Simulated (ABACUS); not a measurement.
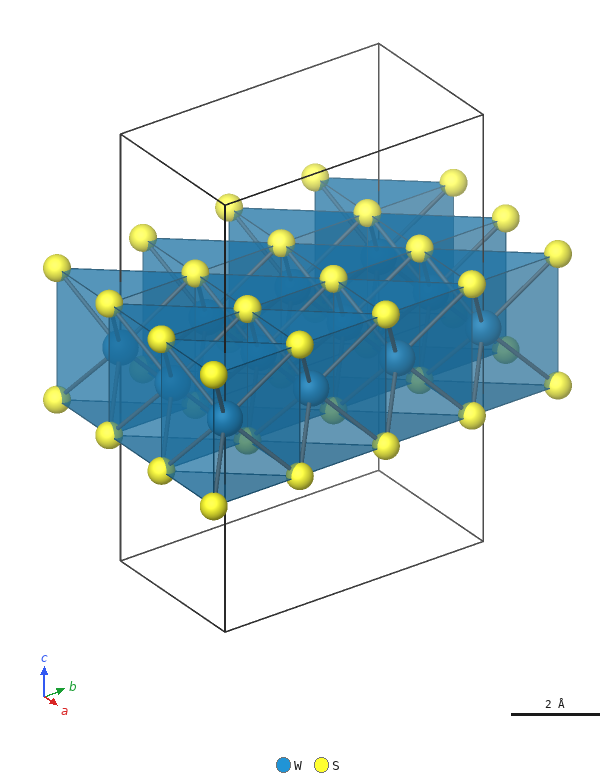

**Figure 1.** The structure as given in the input (polyhedral view of the 2 × 3 repeat of the cell, with the vacuum cut short, seen slightly off an axis; polyhedra are completed across the faces of the cell).

Electronic-structure run, with input and output: WS2 (part 1 of 3)

- system: WS2 (P-6m2, 3 atoms in the cell)
- method: Kohn-Sham DFT of a periodic cell, PBE, PseudoDojo NC SR 0.5 PBE stringent, no spin polarisation (ABACUS 3.10.1)

The structure derives from a Materials Project entry.

Output:
```
ABACUS v3.10.1

               Atomic-orbital Based Ab-initio Computation at UStc

 ------------------------------------------------------------------------------------

 READING GENERAL INFORMATION
                           global_out_dir = OUT.WS2/
                           global_in_card = INPUT
                               pseudo_dir = ./
                              orbital_dir = ./
                                    DSIZE = 4
                                    GSIZE = 1

 READING UNITCELL INFORMATION
                                    ntype = 2
                  lattice constant (Bohr) = 1.88973
              lattice constant (Angstrom) = 1

 READING ATOM TYPE 1
                               atom label = W
                      L=0, number of zeta = 3
                      L=1, number of zeta = 2
                      L=2, number of zeta = 2
                      L=3, number of zeta = 1
             number of atom for this type = 1

 READING ATOM TYPE 2
                               atom label = S
                      L=0, number of zeta = 2
                      L=1, number of zeta = 2
                      L=2, number of zeta = 1
             number of atom for this type = 2

                        TOTAL ATOM NUMBER = 3
DIRECT COORDINATES
    atom                   x                   y                   z     mag                  vx                  vy                  vz
taud_W1            0.0000000000        0.0000000000        0.0000000000  0.0000        0.0000000000        0.0000000000        0.0000000000
taud_S1            0.3333333333        0.6666666667        0.0920005100  0.0000        0.0000000000        0.0000000000        0.0000000000
taud_S2            0.3333333333        0.6666666667        0.9079994900  0.0000        0.0000000000        0.0000000000        0.0000000000

                          Volume (Bohr^3) = 1003.98
                             Volume (A^3) = 148.775

 Lattice vectors: (Cartesian coordinate: in unit of a_0)
             +3.18352                  +0                  +0
             -1.59176            +2.75701                  +0
                   +0                  +0            +16.9506
 Reciprocal vectors: (Cartesian coordinate: in unit of 2 pi/a_0)
            +0.314118           +0.181356                  -0
                   -0           +0.362712                  -0
                   +0                  -0           +0.058995
 The esolver type has been set to : ksdft_lcao

                PAO radial cut off (Bohr) = 10

 Read in pseudopotential file is W.upf
                     pseudopotential type = NC
          exchange-correlation functional = PBE
                 nonlocal core correction = 1
                        valence electrons = 14
                                     lmax = 3
                           number of zeta = 4
                     number of projectors = 8
                           L of projector = 0
                           L of projector = 0
                           L of projector = 1
                           L of projector = 1
                           L of projector = 2
                           L of projector = 2
                           L of projector = 3
                           L of projector = 3
                PAO radial cut off (Bohr) = 10

 Read in pseudopotential file is S.upf
                     pseudopotential type = NC
          exchange-correlation functional = PBE
                 nonlocal core correction = 1
                        valence electrons = 6
                                     lmax = 2
                           number of zeta = 2
                     number of projectors = 6
                           L of projector = 0
                           L of projector = 0
                           L of projector = 1
                           L of projector = 1
                           L of projector = 2
                           L of projector = 2
     initial pseudo atomic orbital number = 18

 SETUP THE ELECTRONS NUMBER
             electron number of element W = 14
       total electron number of element W = 14
             electron number of element S = 6
       total electron number of element S = 12
            AUTOSET number of electrons:  = 26
                           occupied bands = 13
                                   NLOCAL = 52
                                   NBANDS = 23
                                   NBANDS = 23
                                   NLOCAL = 52

%%%%%%%%%%%%%%%%%%%%%%%%%%%%%%%%%%%%%%%%%%%%%%%%%%%%%%%%%%%%%%%%%%%%%%%%%%%%%%%%%%%%%%%%%%%%%%%%%%%%%%%%%%
 Warning: the number of valence electrons in pseudopotential > 6 for W: [Xe] 4f14 5d4 6s2
 Pseudopotentials with additional electrons can yield (more) accurate outcomes, but may be less efficient.
 If you're confident that your chosen pseudopotential is appropriate, you can safely ignore this warning.
%%%%%%%%%%%%%%%%%%%%%%%%%%%%%%%%%%%%%%%%%%%%%%%%%%%%%%%%%%%%%%%%%%%%%%%%%%%%%%%%%%%%%%%%%%%%%%%%%%%%%%%%%%

 SETUP THE PLANE WAVE BASIS
 energy cutoff for charge/potential (unit:Ry) = 400
            fft grid for charge/potential = [ 40, 40, 216 ]
                        fft grid division = [ 5, 5, 3 ]
        big fft grid for charge/potential = [ 8, 8, 72 ]
                                     nbxx = 1152
                                     nrxx = 86400

 SETUP PLANE WAVES FOR CHARGE/POTENTIAL
                    number of plane waves = 135545
                         number of sticks = 1003

 PARALLEL PW FOR CHARGE/POTENTIAL
     PROC   COLUMNS(POT)             PW
        1            251          33891
        2            250          33880
        3            251          33885
        4            251          33889
 --------------- sum -------------------
        4           1003         135545
                            number of |g| = 5753
                                  max |g| = 36.1762
                                  min |g| = 0.13156

----------- Double Check Mixing Parameters Begin ------------
mixing_type: broyden
mixing_beta: 0.7
mixing_gg0: 1
mixing_gg0_min: 0.1
mixing_ndim: 8
----------- Double Check Mixing Parameters End ------------

 LATTICE VECTORS: (CARTESIAN COORDINATE: IN UNIT OF A0)
             +3.18352                  +0                  +0
             -1.59176            +2.75701                  +0
                   +0                  +0            +16.9506
                       right hand lattice = 1
                                   NORM_A = 3.18352
                                   NORM_B = 3.18352
                                   NORM_C = 16.9506
                           ALPHA (DEGREE) = 90
                           BETA  (DEGREE) = 90
                           GAMMA (DEGREE) = 120

 The lattice vectors have been changed (STRU_SIMPLE.cif)

(for optimal symmetric configuration:)
                             BRAVAIS TYPE = 4
                     BRAVAIS LATTICE NAME = 04. Hexagonal cell
                                    ibrav = 4
                                    IBRAV = 4
                                  BRAVAIS = HEXAGONAL CELL
                       LATTICE CONSTANT A = 3.18352
                                C/A RATIO = 5.32448
Original cell was already a primitive cell.
                        ROTATION MATRICES = 24
              PURE POINT GROUP OPERATIONS = 12
                   SPACE GROUP OPERATIONS = 12
                                       C2 = 3
                                       C3 = 2
                                       C4 = 0
                                       C6 = 0
                                       S1 = 4
                                       S3 = 2
                                       S4 = 0
                                       S6 = 0
                              POINT GROUP = D_3h
                                       C2 = 3
                                       C3 = 2
                                       C4 = 0
                                       C6 = 0
                                       S1 = 4
                                       S3 = 2
                                       S4 = 0
                                       S6 = 0
               POINT GROUP IN SPACE GROUP = D_3h

 SETUP K-POINTS
                                    nspin = 1
                   Input type of k points = Monkhorst-Pack(Gamma)
                                   nkstot = 162
                       right hand lattice = 1
(for reciprocal lattice: )
                             BRAVAIS TYPE = 4
                     BRAVAIS LATTICE NAME = 04. Hexagonal cell
                                    ibrav = 4
                       right hand lattice = 1
(for k-lattice: )
                             BRAVAIS TYPE = 4
                     BRAVAIS LATTICE NAME = 04. Hexagonal cell
                                    ibrav = 4
                       right hand lattice = 1
                        ROTATION MATRICES = 24
                               nkstot_ibz = 24
K-POINTS REDUCTION ACCORDING TO SYMMETRY
     IBZ    DIRECT_X    DIRECT_Y    DIRECT_Z  WEIGHT  ibz2bz
       1  0.00000000  0.00000000  0.00000000  0.0062       0
       2 -0.11111111  0.11111111  0.00000000  0.0370       1
       3 -0.22222222  0.22222222  0.00000000  0.0370       2
       4 -0.33333333  0.33333333  0.00000000  0.0370       3
       5 -0.44444444  0.44444444  0.00000000  0.0370       4
       6 -0.11111111  0.22222222  0.00000000  0.0370      10
       7 -0.22222222  0.33333333  0.00000000  0.0741      11
       8 -0.33333333  0.44444444  0.00000000  0.0741      12
       9  0.44444444  0.44444444  0.00000000  0.0370      13
      10 -0.22222222  0.44444444  0.00000000  0.0370      20
      11  0.44444444  0.33333333  0.00000000  0.0741      21
      12  0.33333333  0.33333333  0.00000000  0.0123      30
      13  0.00000000  0.00000000  0.50000000  0.0062      81
      14 -0.11111111  0.11111111  0.50000000  0.0370      82
      15 -0.22222222  0.22222222  0.50000000  0.0370      83
      16 -0.33333333  0.33333333  0.50000000  0.0370      84
      17 -0.44444444  0.44444444  0.50000000  0.0370      85
      18 -0.11111111  0.22222222  0.50000000  0.0370      91
      19 -0.22222222  0.33333333  0.50000000  0.0741      92
      20 -0.33333333  0.44444444  0.50000000  0.0741      93
      21  0.44444444  0.44444444  0.50000000  0.0370      94
      22 -0.22222222  0.44444444  0.50000000  0.0370     101
      23  0.44444444  0.33333333  0.50000000  0.0741     102
      24  0.33333333  0.33333333  0.50000000  0.0123     111

                               nkstot now = 24
[... K-POINTS DIRECT COORDINATES: 24 rows ...]

           k-point number in this process = 24
       minimum distributed K point number = 24
[... stars of the k points ...]

[... K-POINTS CARTESIAN COORDINATES: 24 rows ...]

[... K-POINTS DIRECT COORDINATES: 24 rows ...]

 SETUP PLANE WAVES FOR WAVE FUNCTIONS
     energy cutoff for wavefunc (unit:Ry) = 100
              fft grid for wave functions = [ 40, 40, 216 ]
                    number of plane waves = 22203
                         number of sticks = 301

 PARALLEL PW FOR WAVE FUNCTIONS
     PROC   COLUMNS(POT)             PW
        1             76           5558
        2             75           5549
        3             75           5545
        4             75           5551
 --------------- sum -------------------
        4            301          22203

 SET NONLOCAL PSEUDOPOTENTIAL PROJECTORS
 SET NONLOCAL PSEUDOPOTENTIAL PROJECTORS
 max number of nonlocal projetors among all species is 8

 -------------------------------------------
 SELF-CONSISTENT
 -------------------------------------------

 SETUP SEARCHING RADIUS FOR PROGRAM TO SEARCH ADJACENT ATOMS
                  longest orb rcut (Bohr) = 7
   longest nonlocal projector rcut (Bohr) = 2.06
                     search radius (Bohr) = 18.1
              searching radius is (Bohr)) = 18.1
         searching radius unit is (Bohr)) = 1.89
                         PeriodicBoundary = 1
                        Radius(unit:lat0) = 9.59
                                   glayer = [ 5, 5, 2 ]
                             glayer_minus = [ 4, 4, 1 ]

Find the coordinate range of the input atom(unit:lat0).
                                  min_tau = [ -19.1, -11, -17 ]
                                  max_tau = [ 19.1, 12.9, 32.3 ]
                                BoxNumber = [ 9, 9, 3 ]

 SETUP EXTENDED REAL SPACE GRID FOR GRID INTEGRATION
                          real space grid = [ 40, 40, 216 ]
                 big cell numbers in grid = [ 8, 8, 72 ]
             meshcell numbers in big cell = [ 5, 5, 3 ]
                        extended fft grid = [ 11, 11, 16 ]
                dimension of extened grid = [ 31, 31, 105 ]
                            UnitCellTotal = 75
              Atom number in sub-FFT-grid = 3
    Local orbitals number in sub-FFT-grid = 52
                                ParaV.nnr = 12506
                                 init_chg = atomic

 LCAO ALGORITHM --------------- ION=   1  ELEC=   1--------------------------------

 Density error is 0.0629508677422
----------------------------------------------------------
     Energy           Rydberg                 eV
----------------------------------------------------------
 E_KohnSham     -195.8538026497      -2664.7276910029
 E_Harris       -194.1801647742      -2641.9566795082
 E_Fermi        0.0471460470         0.6414548776
----------------------------------------------------------

 LCAO ALGORITHM --------------- ION=   1  ELEC=   2--------------------------------

 Density error is 0.0366109463612
----------------------------------------------------------
     Energy           Rydberg                 eV
----------------------------------------------------------
 E_KohnSham     -195.8519412165      -2664.7023649060
 E_Harris       -189.4513623494      -2577.6180218138
 E_Fermi        0.0256968429         0.3496234842
----------------------------------------------------------

 LCAO ALGORITHM --------------- ION=   1  ELEC=   3--------------------------------

 Density error is 0.026270766497
----------------------------------------------------------
     Energy           Rydberg                 eV
----------------------------------------------------------
 E_KohnSham     -195.8674331319      -2664.9131432272
 E_Harris       -197.8887223197      -2692.4141934882
 E_Fermi        0.0825301835         1.1228807521
----------------------------------------------------------

 LCAO ALGORITHM --------------- ION=   1  ELEC=   4--------------------------------

 Density error is 0.00574036603572
----------------------------------------------------------
     Energy           Rydberg                 eV
----------------------------------------------------------
 E_KohnSham     -195.8732831128      -2664.9927363013
 E_Harris       -194.0083860538      -2639.6195101157
 E_Fermi        0.0648164886         0.8818735697
----------------------------------------------------------

 LCAO ALGORITHM --------------- ION=   1  ELEC=   5--------------------------------

 Density error is 0.00212616458877
----------------------------------------------------------
     Energy           Rydberg                 eV
----------------------------------------------------------
 E_KohnSham     -195.8734793188      -2664.9954058211
 E_Harris       -195.1039064521      -2654.5248298073
 E_Fermi        0.0750378231         1.0209419598
----------------------------------------------------------

 LCAO ALGORITHM --------------- ION=   1  ELEC=   6--------------------------------

 Density error is 0.00126199938933
----------------------------------------------------------
     Energy           Rydberg                 eV
----------------------------------------------------------
 E_KohnSham     -195.8734527372      -2664.9950441603
 E_Harris       -195.2487595171      -2656.4956568643
 E_Fermi        0.0799650701         1.0879805945
----------------------------------------------------------

 LCAO ALGORITHM --------------- ION=   1  ELEC=   7--------------------------------

 Density error is 0.00081827783411
----------------------------------------------------------
     Energy           Rydberg                 eV
----------------------------------------------------------
 E_KohnSham     -195.8734596573      -2664.9951383122
 E_Harris       -195.4407317093      -2659.1075725354
 E_Fermi        0.0854975589         1.1632539667
----------------------------------------------------------

 LCAO ALGORITHM --------------- ION=   1  ELEC=   8--------------------------------

 Density error is 0.00056429129005
----------------------------------------------------------
     Energy           Rydberg                 eV
----------------------------------------------------------
 E_KohnSham     -195.8734778007      -2664.9953851659
 E_Harris       -195.5734683718      -2660.9135474798
 E_Fermi        0.0895391829         1.2182430823
```
